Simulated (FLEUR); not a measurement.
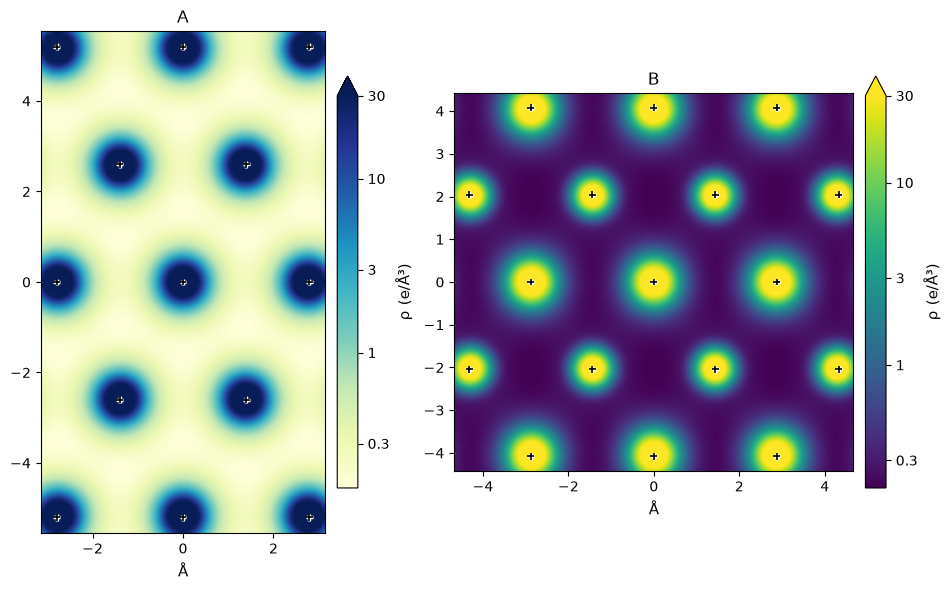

The electron density of 2 systems, each on a plane through atoms (crosses mark nuclei in the plane).

Level of theory: Kohn-Sham DFT of a periodic cell, LDA, all-electron in FLEUR.

System 1: Ge, the (001) plane of the conventional cell. Space group Cmmm; a cell that goes back to a database of computed crystals (as listed there, or changed since), not necessarily the ambient phase.

```
CELL_PARAMETERS angstrom
2.79430 0.00000 0.00000
0.00000 5.20103 0.00000
0.00000 0.00000 2.69823
ATOMIC_POSITIONS crystal
Ge 0.00000 0.50000 0.00000
Ge 0.50000 0.00000 0.00000
```

System 2: AlNi, the (101̄) plane of the conventional cell. Space group Pm-3m; spin-polarised.

> Which map belongs to which system?

Panel A is system 1, Ge: the plane holds Ge. Ge–Ge (2.79 Å): ρ is about 0.26 e/Å³ halfway. Panel B is system 2, AlNi: the plane holds Ni and Al. Al–Ni (2.50 Å): ρ at the midpoint is about 0.3 e/Å³, with its minimum of 0.27 e/Å³ about 1.0 Å from Al.

Of two timed runs behind this (LDA band structure), the shorter took 90 s of wall time and the longer 1.7 min, on one thread of Intel Xeon at 2.5 GHz (Skylake/Cascade Lake) or Intel Xeon at 2.7 GHz. The hosts were shared with other jobs, which can slow a run.
